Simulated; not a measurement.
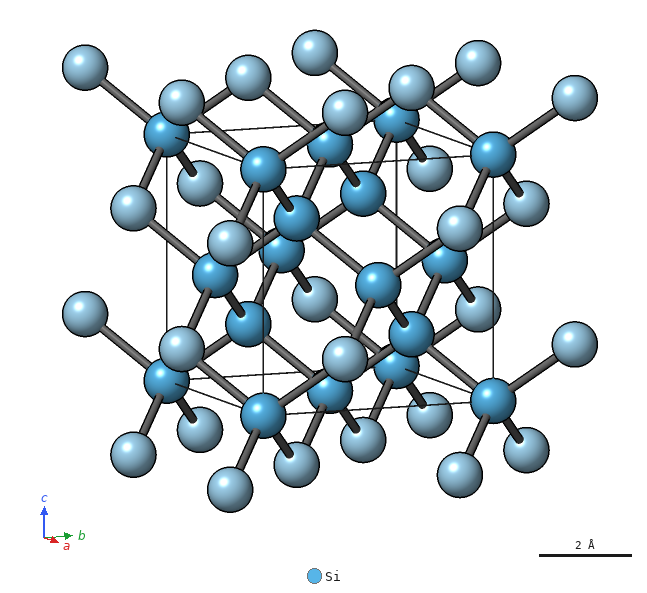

Crystal structure, ball-and-stick style, seen slightly off an axis. The edges of the conventional unit cell are marked. Bonded neighbours in the next cells are drawn too, in fainter colours.

Si, diamond, space group Fd-3m (No. 227), a = 5.444 Å, b = 5.444 Å, c = 5.444 Å, α = 90.00°, β = 90.00°, γ = 90.00°. The structure was taken from a structure listed in the Materials Project. Earlier steps of the study may have refined or changed the cell and positions. It went into a calculation with the program.

This one geometry was computed with an electronic-structure code (DFT, plane waves, PAW) at six levels of theory: PBE, r2SCANh, PBE0, LDA, dielectric-dependent PBE0 (fraction 1/eps_inf of PBE) and HSE06. It was relaxed beforehand with r2SCAN.

Which level gives the highest pressure at this volume, and what does that say about its equilibrium volume?

Answer. Highest: PBE (1.3 GPa) and dielectric-dependent PBE0 (fraction 1/eps_inf of PBE) (0.8 GPa), which points to the largest equilibrium volume. Lowest, with the smallest volume: LDA (-2.1 GPa). Levels within 0.5 GPa of each other can't be told apart.

How does the band gap change with the level of theory?

Answer. LDA: a gap of 0.48 eV, indirect; PBE: a gap of 0.59 eV, indirect; dielectric-dependent PBE0 (fraction 1/eps_inf of PBE): a gap of 0.94 eV, indirect; HSE06: a gap of 1.14 eV, indirect; r2SCANh: a gap of 1.20 eV, indirect; PBE0: a gap of 1.80 eV, indirect.

Collect the results in a table.

Answer.
| level | cutoff (eV) | k-mesh of the run's cell | gap (eV) | pressure (GPa) |
| --- | --- | --- | --- | --- |
| PBE | 420 | 8×8×8 | 0.59 | 1.3 |
| r2SCANh | 500 | 6×6×6 | 1.20 | -0.4 |
| PBE0 | 420 | 6×6×6 | 1.80 | -0.4 |
| LDA | 420 | 8×8×8 | 0.48 | -2.1 |
| dielectric-dependent PBE0 (fraction 1/eps_inf of PBE) | 420 | 6×6×6 | 0.94 | 0.8 |
| HSE06 | 420 | 6×6×6 | 1.14 | -0.2 |

Gaps are taken on the k-mesh, the band path or extra points of each run.

Run times: 6 timed runs behind this (inputs of 2 atoms) took 1.2 to 70 s of wall time each (median 44 s), on 2 threads of Arm Neoverse N1. For example: LDA single point, 1.2 s; PBE band structure, 1.5 s; PBE0 single point, 44 s; HSE06 single point, 44 s; r2SCANh single point, 70 s. Launch command: `dft run input.yaml --threads 2 --pin off --max-ram 2211MiB --backend cpu --events-out ev --progress --plain --runs-dir out`. This isn't a like-for-like benchmark. The hosts were shared, so the times are rough. The program was a development build.
